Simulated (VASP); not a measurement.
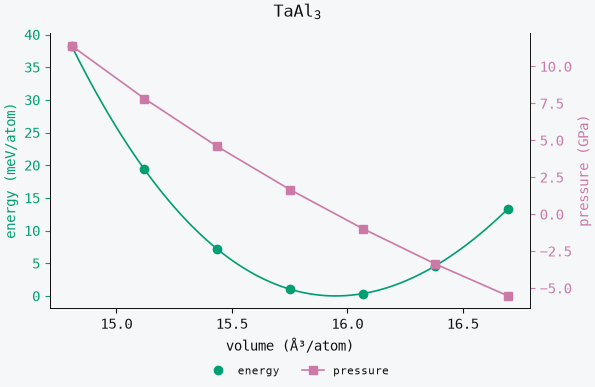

The picture above shows the energy and pressure against volume for TaAl₃, space group I4/mmm (No. 139).

Cell as given: a = 5.061 Å, b = 5.061 Å, c = 5.061 Å, α = 135.39°, β = 135.39°, γ = 64.92°; 4 atoms.

Calculation (VASP 6.6.1): plane-wave DFT, no spin polarisation; energies at scaled volumes of the given cell, shape and fractions fixed, counted from the fit's minimum, third-order Birch-Murnaghan fit. Level: PBE.

```tsv
setting	value
k mesh	10×10×10
occupations	Fermi–Dirac
smearing width	0.05 eV
potentials	VASP PAW PBE potentials, recommended
wave cutoff	520 eV
```

How stiff is the solid, and where is its volume at rest?

A third-order Birch–Murnaghan fit gives V0 = 15.95 Å³/atom, B0 = 132 GPa and B′ = 4.1.

What does the pressure do across the range?

It falls from 11.40 GPa at volume 14.81 Å³/atom to −5.53 GPa at 16.70 Å³/atom, and changes sign near 15.95 Å³/atom.

Caveats: the atomic fractions, and in a volume scan the shape, are frozen while scaling, which makes layered, chain and framework solids too stiff.

Wall times with 4 atoms in the input: PBE single point, 92 s; PBE equation of state (7 runs), 92 s to 12 min each. They ran on one MPI rank of AMD EPYC 9R45 (Zen 5). Launch command: `mpirun -np 1 vasp_std > vasp.out`. Each time covers all that its run computed. The hosts were shared with other jobs, which can slow a run.
